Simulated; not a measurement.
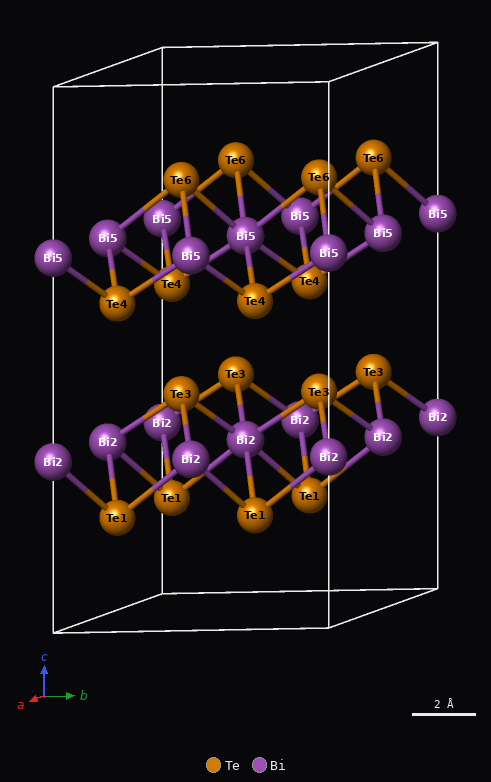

Figure 1. The structure (ball-and-stick view of the 2 × 2 repeat of the cell, with the vacuum cut short, seen slightly off an axis; atoms are numbered from 1 in the order of the input). An atom can appear more than once, as a periodic image. Near neighbours in the periodic cell (some may lie outside the picture): Te has 3 Bi at 3.09 to 3.29 Å; Bi has 6 Te at 3.09 to 3.29 Å.

# Single-point calculation of BiTe₂

The run: single-point calculation of BiTe₂ (slab, 6 atoms in the cell). Method and program: DFT PBE, scalar-relativistic, plane waves, PAW, no spin polarisation.

The structure derives from an entry of the Crystallography Open Database. It belongs to a series of runs on one base structure; here: vacuum: 22. Figures and captions count atoms from 1; the log counts them from 0 in places.

Log
```
Engine: dft, x86_64-unknown-linux-gnu
Pseudopotentials: kind: paw
Pseudopotential: Te, paw, valence charge 16, recommended cutoff 420 eV (normal), Te.paw
Pseudopotential: Bi, paw, valence charge 15, recommended cutoff 420 eV (normal), Bi.paw
Functional definition: PBE
  parameter kappa = 0.804
  parameter beta = 0.06672455060314922
  exchange = pbe_x(kappa = kappa, mu = beta*pi^2/3)
  correlation = pbe_c(beta = beta)
Crystal: 6 atoms, lattice volume = 560.310 Å³
Basis set: ecut = 420 eV, 11035 PW (Γ), exchange–correlation on 60×60×450 points (8 copies of the dense FFT grid, shifted against one another)
Bands: 57, of which v1, the nominal top of the filled ones, is band 47 counted from 1 (46 counted from 0)
Symmetry: 6 space group operations
k-points: 12 of 81 (time reversal used)
Non-local potential: Te, projectors of the file, l = 0: 2, l = 1: 2, l = 2: 2, l = 3: 2
Non-local potential: Bi, projectors of the file, l = 0: 2, l = 1: 2, l = 2: 2, l = 3: 2
PAW form: soft (Blöchl's): semilocal exchange-correlation on the pseudo side does not see the compensation charge
PAW one-centre angular grid: Te, 590 points (default); XC on 64 Gauss nodes
PAW one-centre angular grid: Bi, 590 points (default); XC on 64 Gauss nodes
Initial density: superposition of atomic densities (neutral atoms: chi_scale 0, normalization atom), corrected by the library's trained network
Initial wavefunctions: pseudopotential atomic-orbital guess
Functional: x = pbe(κ = 0.804, μ = 0.2195149727645171), c = pbe(β = 0.06672455060314922)
SCF iter   1: F=—  HF=-52712.610472 eV  |F-HF|=—  |Δ(HF+E_count)|=         —  Δρ=1.87e-3  dr2=4.37e-1  ethr=1.77e-3  p=0.000 e·Å  D=3.34e-14 V/Å  ΔV_dip=-0.00 eV  dr2_dipole=5.85e-6  V_vac-E_F(+/−)=5.44/5.44 eV  ⟨swp⟩=10.2  Hψ=3207  notcnv=0  defer=13
efield: sawtooth ramp at fractional position 0.9800 (placed from the atoms, in the widest stretch of the axis that holds none; the zero of the levels goes with the place), width 0.0400; the density the first Hamiltonian is built on has a dipole p = 0.000 e·Å; the dipole correction subtracts the counter field D = 3.34e-14 V/Å, which shifts the + side's vacuum level by -0.00 eV against the − side's; the planar-averaged density in the ramp window peaks in size at 1.6e-6 e/Å³
preconditioner: auto → LDOS  [metal: Δε(μ)=0.027 eV  Ē_g=7.989 eV  σ=0.050 eV  W_gap=0.30  n_scr=98 (ndim 8)  ℏωp=9.1 eV  f_vac=0.568  D(μ)=11.44/eV (n_scr^D=86)  β→1.0]
SCF iter   2: F=—  HF=-52712.599823 eV  |F-HF|=—  |Δ(HF+E_count)|=   1.06e-2  Δρ=1.18e-3  dr2=1.03e-1  ethr=4.65e-4  p=0.000 e·Å  D=1.16e-5 V/Å  ΔV_dip=-0.00 eV  dr2_dipole=4.89e-6  V_vac-E_F(+/−)=5.69/5.69 eV  ⟨swp⟩=2.1  Hψ=873  notcnv=0  defer=30
SCF iter   3: F=—  HF=-52712.596314 eV  |F-HF|=—  |Δ(HF+E_count)|=   3.51e-3  Δρ=9.00e-4  dr2=3.61e-2  ethr=1.09e-4  p=0.000 e·Å  D=6.29e-7 V/Å  ΔV_dip=-0.00 eV  dr2_dipole=1.68e-7  V_vac-E_F(+/−)=5.76/5.76 eV  ⟨swp⟩=2.0  Hψ=734  notcnv=0  defer=30
SCF iter   4: F=—  HF=-52712.593335 eV  |F-HF|=—  |Δ(HF+E_count)|=   2.98e-3  Δρ=2.33e-4  dr2=2.00e-3  ethr=3.84e-5  p=-0.000 e·Å  D=-1.67e-6 V/Å  ΔV_dip=0.00 eV  dr2_dipole=3.52e-7  V_vac-E_F(+/−)=5.80/5.80 eV  ⟨swp⟩=1.6  Hψ=671  notcnv=0  defer=30
SCF iter   5: F=—  HF=-52712.593267 eV  |F-HF|=—  |Δ(HF+E_count)|=   6.80e-5  Δρ=1.06e-4  dr2=1.23e-4  ethr=2.12e-6  p=-0.000 e·Å  D=-1.78e-6 V/Å  ΔV_dip=0.00 eV  dr2_dipole=1.63e-9  V_vac-E_F(+/−)=5.78/5.78 eV  ⟨swp⟩=2.4  Hψ=924  notcnv=0  defer=30
SCF iter   6: F=—  HF=-52712.593248 eV  |F-HF|=—  |Δ(HF+E_count)|=   1.95e-5  Δρ=3.15e-5  dr2=1.26e-5  ethr=1.31e-7  p=-0.000 e·Å  D=-1.11e-6 V/Å  ΔV_dip=0.00 eV  dr2_dipole=1.34e-14  V_vac-E_F(+/−)=5.78/5.78 eV  ⟨swp⟩=2.0  Hψ=1066  notcnv=0  defer=30
SCF iter   7: F=—  HF=-52712.593367 eV  |F-HF|=—  |Δ(HF+E_count)|=   1.19e-4  Δρ=1.44e-5  dr2=2.46e-6  ethr=1.35e-8  p=-0.000 e·Å  D=-1.93e-7 V/Å  ΔV_dip=0.00 eV  dr2_dipole=8.93e-11  V_vac-E_F(+/−)=5.77/5.77 eV  ⟨swp⟩=2.0  Hψ=1102  notcnv=0  defer=30
SCF iter   8: F=—  HF=-52712.593367 eV  |F-HF|=—  |Δ(HF+E_count)|=   5.85e-8  Δρ=6.38e-6  dr2=5.21e-7  ethr=2.62e-9  p=-0.000 e·Å  D=-8.16e-8 V/Å  ΔV_dip=0.00 eV  dr2_dipole=7.97e-11  V_vac-E_F(+/−)=5.77/5.77 eV  ⟨swp⟩=2.0  Hψ=1095  notcnv=0  defer=30
SCF iter   9: F=-52712.593367 eV  HF=-52712.593367 eV  |F-HF|=1.53e-8  |Δ(HF+E_count)|=   2.41e-8  Δρ=1.48e-6  dr2=1.82e-8  ethr=1.06e-10  p=-0.000 e·Å  D=-2.77e-8 V/Å  ΔV_dip=0.00 eV  dr2_dipole=1.73e-11  V_vac-E_F(+/−)=5.77/5.77 eV  ⟨swp⟩=19.1  Hψ=6231  notcnv=0
SCF 1 converged in 9 iterations: F = -52712.593367 eV  dr2 = 1.82e-8
  greatest PAW one-centre occupation: 0.998 electrons in one spin orbital (limit 2), on the Te atom at site 2 (counted from 0), in its partial waves of l = 2
WARN: The input density's exchange-correlation potential varies sharply where the density is thin. Do not read a vacuum level from v_tot or v_xc, or from such a field of the output density. On a cell that repeats whose density bears no net charge and no dipole along the vacuum's axis use v_es (v_loc + v_h of the components); under efield.dipole_correction with no amplitude use v_es + v_field, which holds any external_charges[].barrier, or the levels of the report's work_function block, which leave it out; under a non-zero efield.amplitude the vacuum is tilted and has no level; on a cell that repeats and bears such a dipole with no correction it is tilted too, and efield.dipole_correction with no amplitude gives each side of its ramp a level where efield: is served; in a cell that repeats whose density bears a net charge (total_charge, or a fill off its count) it is curved and has none; of a slab under crystal.periodic whose density bears no net charge use v_es, which has a level on each side, short of where the two are joined; of another it falls or rises all the way out and has none; of a slab beside external_charges read slab_vacuum_level instead, which it has where they leave it neutral. The grid or the basis barely resolves most such structure, and the values can differ between equally converged runs; as a rule a tighter scf.convergence.dr2_threshold does not remove it. Where the density itself ripples (under the LDA too) a higher basis.ecutwfc lessens it. The files hold the spikes' plane waves up to the density's cutoff. Files: v_tot and the like, and their columns of v_z.tsv (output.write_potential); v_xc and the like, and their columns of v_comp_z.tsv (output.write_potential_components); where files of the output density stand in their place, no point of their own thin density is over the threshold below, and this is of outcome.potential() and, of a run that writes arrays (npy), the arrays of these names. Measured: with its Gaussian average of σ = 0.25 Å subtracted twice, the exchange-correlation potential is over 0.1 eV at 1 of the grid points where the equally averaged density (valence and model cores) is under 1e-3 e/Å³, and 0.103 eV at the most among them, at an averaged density of 3.6e-9 e/Å³. See output.write_potential in the manual, Limitations
SCF converged after 9 iterations
Free energy (F): -52712.593367 eV
Harris-Foulkes:  -52712.593367 eV  (|F-HF|=1.53e-8)
Internal energy: -52712.579522 eV  (E = F + TS)
E sigma→0 (E₀):  -52712.586444 eV
Entropy (-TS):   -0.013845 eV (-2.308 meV/atom)
Fermi energy:    -0.598992 eV
Dipole field:    D = 0.000003 V/Å  (p = 0.000010 e·Å, saw-weighted, corrected)
Work function:   Φ+ = 5.7740 eV   Φ− = 5.7741 eV
Levels:          The Fermi level and band energies are counted from a zero that moves with the ramp; work functions are not
--- Per-component energies (eV) ---
  E_band       = -2102.917690
  E_kinetic    = 1316.777295
  E_local      = -100483.711585  (includes V_loc(G=0)·N_el)
  E_nonlocal   = -118.750287
  E_hartree    = 49986.642209
  E_xc         = -794.794650
  E_vxc        = -697.909943  (∫ρ·V_xc dr)
  E_paw        = -39975.519704  (= ΣΔE_a)
  E_vpaw       = -2092.599532  (= ΣTr[D̂ρ^β])
  E_aug_tail   = -0.001610  (compensation charges beyond the density's cutoff)
  E_efield     = 0.000000  (sawtooth field / dipole correction)
  E_vefield    = 0.000000  (∫n·V_field dr)
  E_ewald      = 37356.778811
  E_smearing   = -0.013845  (= −TS)
  E_closure    = 0.000000  (closes the sum)
  Σ components = -52712.593367   (vs F -52712.593367, Δ=0.00e0)
--- Forces (eV/Å), atoms counted from 1 ---
  atom   1  Te     0.00000000     0.00000000     0.45058635
  atom   2  Bi    -0.00000000     0.00000000    -0.88630584
  atom   3  Te     0.00000000    -0.00000000     0.62068368
  atom   4  Te    -0.00000000     0.00000000    -0.62068552
  atom   5  Bi     0.00000000    -0.00000000     0.88630845
  atom   6  Te    -0.00000000    -0.00000000    -0.45058666
  max |Σ_I F_I| component: 4.59e-7 eV/Å
--- Stress (GPa, compression-positive) ---
       -1.096088       0.000000      -0.000000
       -0.000000      -1.096088       0.000000
       -0.000000       0.000000      -0.269289
  P = ⅓ Tr σ = -0.8205 GPa (-8.205 kbar)
--- Band table (eV; the first three rows and the last of 12) ---
  k-point 0: bands = ["-36.7701", "-36.7701", "-36.7690", "-36.7690", "-36.7687", "-36.7687", "-36.7643", "-36.7643", "-36.7640", "-36.7640", "-36.4348", "-36.4348", "-36.4348", "-36.4348", "-36.3928", "-36.3928", "-36.3928", "-36.3928", "-36.3780", "-36.3780", "-23.2199", "-23.2199", "-23.2199", "-23.2199", "-23.2103", "-23.2103", "-23.2075", "-23.2075", "-23.2075", "-23.2075", "-12.8622", "-12.7712", "-10.7646", "-10.6122", "-8.7014", "-8.4207", "-2.3305", "-1.6792", "-1.6792", "-1.5972", "-1.5808", "-1.5808", "-1.3723", "-0.5623", "-0.5623", "-0.5000", "-0.5000", "-0.4323", "0.9381", "1.0570", "1.4543", "1.4543", "1.6459", "1.6459", "4.6048", "4.6580", "5.3283"]
  k-point 1: bands = ["-36.7701", "-36.7701", "-36.7691", "-36.7689", "-36.7686", "-36.7686", "-36.7643", "-36.7642", "-36.7640", "-36.7639", "-36.4348", "-36.4348", "-36.4347", "-36.4347", "-36.3929", "-36.3929", "-36.3929", "-36.3929", "-36.3779", "-36.3779", "-23.2205", "-23.2205", "-23.2187", "-23.2187", "-23.2096", "-23.2096", "-23.2083", "-23.2083", "-23.2076", "-23.2076", "-12.7641", "-12.6744", "-10.7131", "-10.5660", "-8.7863", "-8.5425", "-2.6918", "-2.3154", "-2.0921", "-1.9126", "-1.7843", "-1.4970", "-1.1823", "-0.9928", "-0.5670", "-0.5662", "-0.4856", "-0.3312", "1.2273", "1.4304", "1.6237", "1.6838", "1.8259", "1.8863", "4.7633", "4.7864", "5.3284"]
  k-point 2: bands = ["-36.7702", "-36.7701", "-36.7692", "-36.7687", "-36.7686", "-36.7685", "-36.7642", "-36.7640", "-36.7639", "-36.7636", "-36.4347", "-36.4347", "-36.4344", "-36.4344", "-36.3930", "-36.3930", "-36.3929", "-36.3929", "-36.3778", "-36.3778", "-23.2224", "-23.2224", "-23.2156", "-23.2156", "-23.2103", "-23.2102", "-23.2077", "-23.2077", "-23.2074", "-23.2073", "-12.4777", "-12.3926", "-10.5818", "-10.4518", "-9.0553", "-8.8973", "-3.4826", "-3.0513", "-2.4540", "-2.3392", "-2.1887", "-2.0695", "-1.6142", "-0.9450", "-0.8089", "-0.6634", "-0.5381", "-0.4713", "1.3476", "1.7609", "1.9622", "2.2168", "2.3425", "2.7106", "4.6618", "4.8900", "5.1298"]
  k-point 11: bands = ["-36.7704", "-36.7698", "-36.7698", "-36.7687", "-36.7682", "-36.7682", "-36.7637", "-36.7636", "-36.7636", "-36.7635", "-36.4343", "-36.4343", "-36.4342", "-36.4342", "-36.3930", "-36.3930", "-36.3930", "-36.3930", "-36.3775", "-36.3775", "-23.2213", "-23.2213", "-23.2169", "-23.2169", "-23.2093", "-23.2093", "-23.2090", "-23.2090", "-23.2035", "-23.2035", "-10.8933", "-10.8872", "-10.7177", "-10.7177", "-10.1294", "-10.1294", "-4.0230", "-4.0230", "-3.6153", "-3.4294", "-3.4294", "-3.3872", "-1.5857", "-1.5857", "-1.0610", "-1.0410", "-1.0410", "-0.6412", "2.1772", "2.1772", "2.7362", "2.9744", "2.9744", "3.2154", "5.4439", "6.1507", "6.1507"]
```

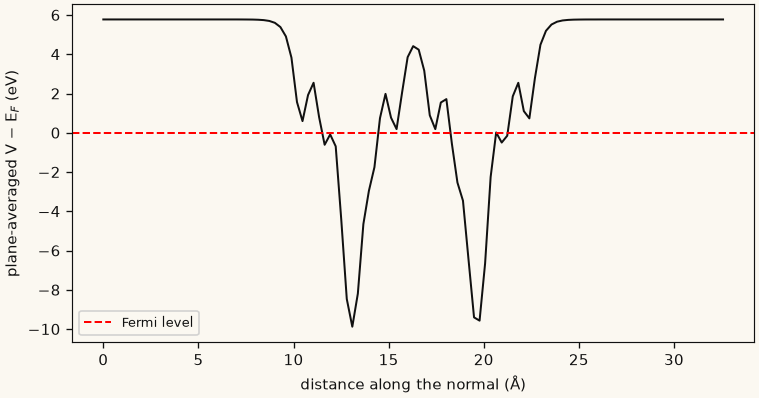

Figure 2. Plane average of the electrostatic potential energy of an electron across the cell, from the Fermi level. The vacuum level lies 5.77 eV above the Fermi level.

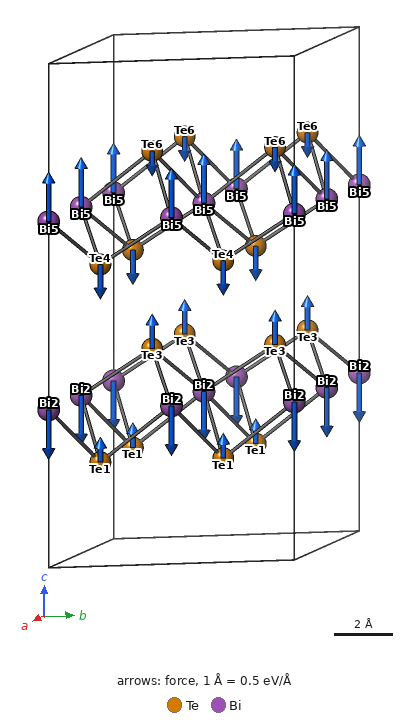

Figure 3. Forces on the atoms as blue arrows (ball-and-stick view of the 2 × 2 repeat of the cell, with the vacuum cut short, seen slightly off an axis; atoms are numbered from 1 in the order of the input). The largest act on Bi2, Bi5 (0.89 eV/Å); Te3, Te4 (0.62 eV/Å); Te1, Te6 (0.45 eV/Å). The geometry is not a stationary point of this energy.

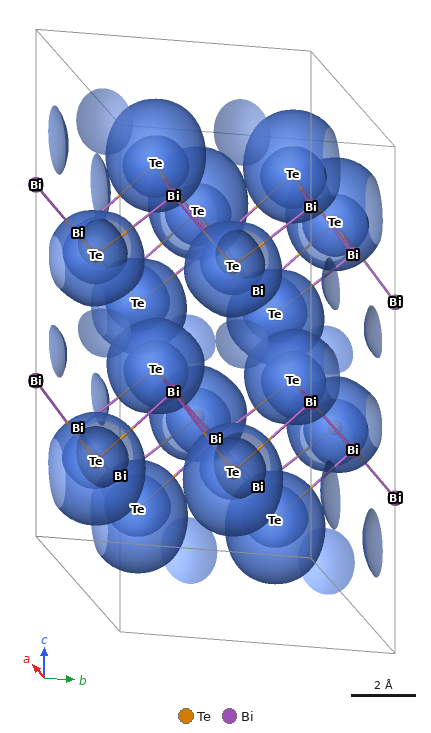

Figure 4. Isosurface of the ELF at 0.55 (blue), seen at an oblique angle. Only the valence region is drawn (cores and ρ < 0.01 e/Å³ removed). Sticks mark near contacts. Along the contacts the grid gives the following. Bi–Te (3.09 Å): the ELF peaks at about 0.65 in the valence shell of Te, 1.3 Å from its nucleus, and drops to about 0.35 between the two atoms. Bi–Te (3.29 Å): the ELF peaks at about 0.65 in the valence shell of Te, 1.3 Å from its nucleus, and drops to about 0.35 between the two atoms. The plotted fields are those of the smooth pseudo-waves, so they aren't physical inside the PAW spheres.

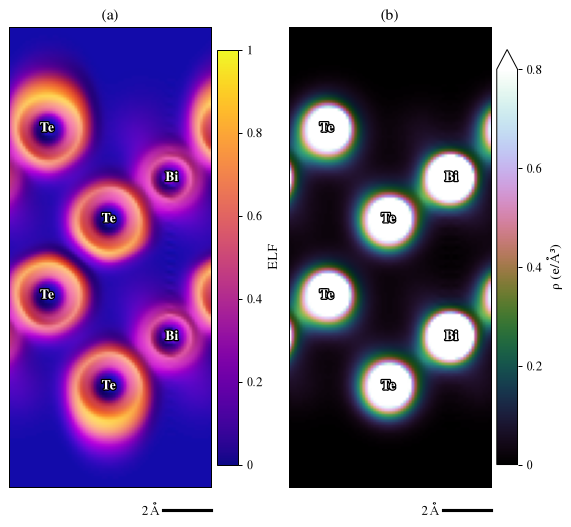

Figure 5. (a) ELF; (b) valence charge density (pseudo) on the (110) plane of the calculation cell, a cut from vacuum to vacuum. Atoms in the plane: Te and Bi. Bi–Te (3.09 Å): ρ is about 0.28 e/Å³ halfway; the ELF peaks at about 0.65 in the valence shell of Te, 1.3 Å from its nucleus, and drops to about 0.35 between the two atoms. Bi–Te (3.29 Å): ρ is about 0.2 e/Å³ halfway; the ELF peaks at about 0.65 in the valence shell of Te, 1.3 Å from its nucleus, and drops to about 0.35 between the two atoms. The density dies away to nearly zero in the vacuum. The strong features right at Bi lie inside the PAW spheres (semicore, d or f shells) and say nothing about bonding.

This output came from the following input.

The input
```yaml
crystal:
  lattice:
    - [4.4465494044, 0.0, 0.0]
    - [-2.2232747022, 3.8508247434, 0.0]
    - [0.0, 0.0, 32.7228911982]
  atoms:
    - { symbol: Te, position: [0.6666666667, 0.3333333333, 0.3361561157] }
    - { symbol: Bi, position: [0.0, 0.0, 0.3989485963] }
    - { symbol: Te, position: [0.3333333333, 0.6666666667, 0.4514694527] }
    - { symbol: Te, position: [0.6666666667, 0.3333333333, 0.5485305473] }
    - { symbol: Bi, position: [0.0, 0.0, 0.6010514037] }
    - { symbol: Te, position: [0.3333333333, 0.6666666667, 0.6638438843] }
basis:
  ecutwfc: 420
kpoints:
  mp_grid: { grid: [9, 9, 1] }
hamiltonian:
  xc: pbe
scf:
  occupations: { method: gaussian, width: 0.05 }
output:
  forces: true
  stress: true
  eigenvalues: true
  write_density: true
  write_potential: true
  elf: true
  volumetric_format: npy
efield:
  axis: 3
  dipole_correction: true
  ramp_width: 0.04
```

Launch command:
```bash
dft run input.yaml --threads 1 --pin off --max-ram 2560MiB --backend cpu --events-out ev --progress --plain --runs-dir out
```

Key numbers

| quantity | value |
| --- | --- |
| outcome | converged |
| electrons treated | 94 |
| free energy | −52712.5934 eV |
| work function, top face | 5.77 eV |
| work function, bottom face | 5.77 eV |
| Fermi energy | −0.599 eV |
| gap on the k-point mesh | none (metallic) |
| work function (upper face) | 5.77 eV |
| largest force (length of the vector) | 0.886 eV/Å |
| hardware | 1 thread of Intel Xeon @ 2.70GHz, 189 GiB of memory available, shared host |
| wall time | 58 s |
| peak memory | 0.77 GiB |

Notes

Warnings of the run: the exchange-correlation potential is rough where the density is thin. Spin–orbit coupling is left out, which matters for Bi.
